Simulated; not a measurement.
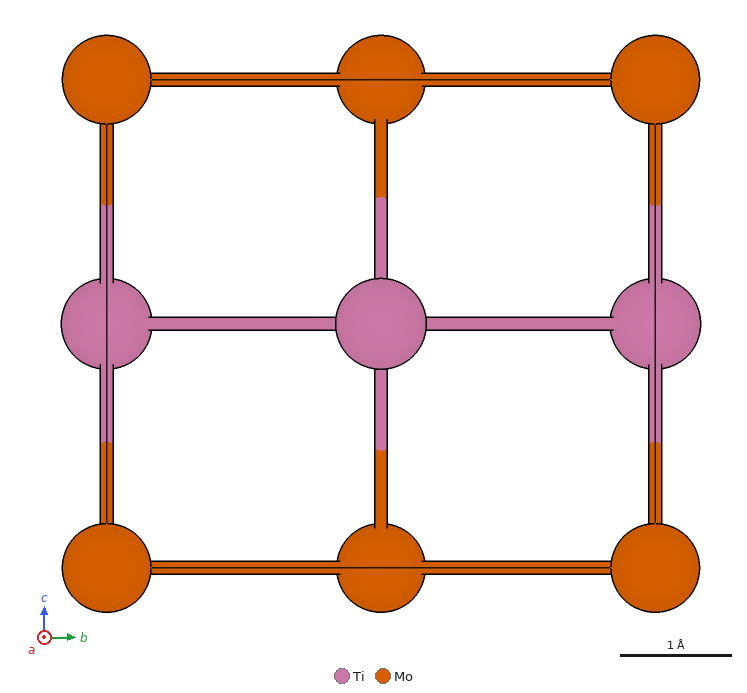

Structure drawing (ball-and-stick), viewed along the a axis. The wireframe shows the conventional unit cell.

Size of the cell: a = 3.28 Å, b = 4.95 Å, c = 4.40 Å, α = 90.00°, β = 90.00°, γ = 90.00°.

The composition is TiMo.

State the lattice type.

Answer. Base-centred orthorhombic.

In how many dimensions do the bonds extend?

Answer. The bonds build a three-dimensional framework.

The model was built from a structure listed in the Materials Project. The cell was then strained or its atoms displaced on purpose. The program was used for an electronic-structure calculation on it.

At this level of theory the cell isn't at rest (stretched, at -18 GPa), so its distances can differ from those at equilibrium, the more so the softer the solid.

The r2SCAN single point behind this (2 atoms in its input) took 37 s of wall time on one thread (processor not recorded). The program was a development build.
